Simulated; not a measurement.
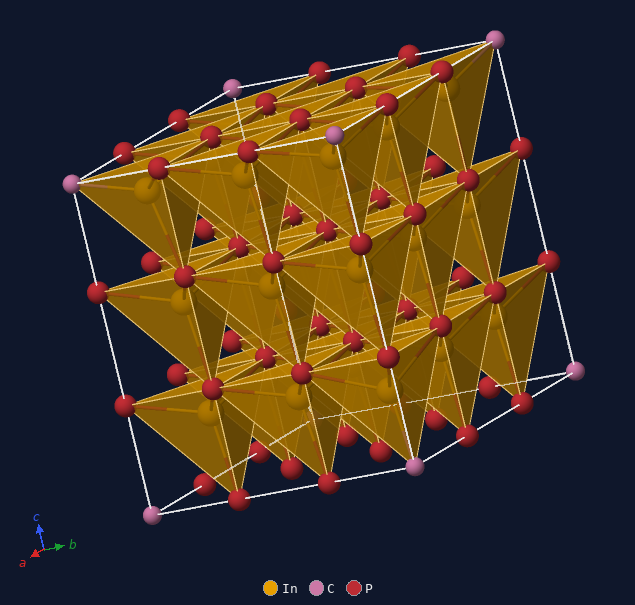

Crystal structure, polyhedral style, seen slightly off an axis. The edges of the simulation cell are marked.

Cell constants: a = 12.64 Å, b = 12.64 Å, c = 12.64 Å, α = 60.00°, β = 60.00°, γ = 60.00°.

The composition is In$_{27}$P$_{26}$C.

Question: What is P bonded to?

Answer: Four In in a tetrahedral arrangement at about 2.6 Å.

Question: How do the bonded atoms link up through the crystal?

Answer: The bonds build a three-dimensional framework.

The structure comes from a structure listed in the Materials Project, repeated into a supercell with a point defect put in. The atoms were relaxed in a fixed cell with DFT PBE, scalar-relativistic, plane waves, PAW.

Run time: the PBE relaxation behind this (54 atoms in its input) needed 8.5 min on 8 threads of Intel Xeon Platinum 8488C (Sapphire Rapids), with a peak memory of 16 GiB. The host was shared with other jobs. The program was a development build.
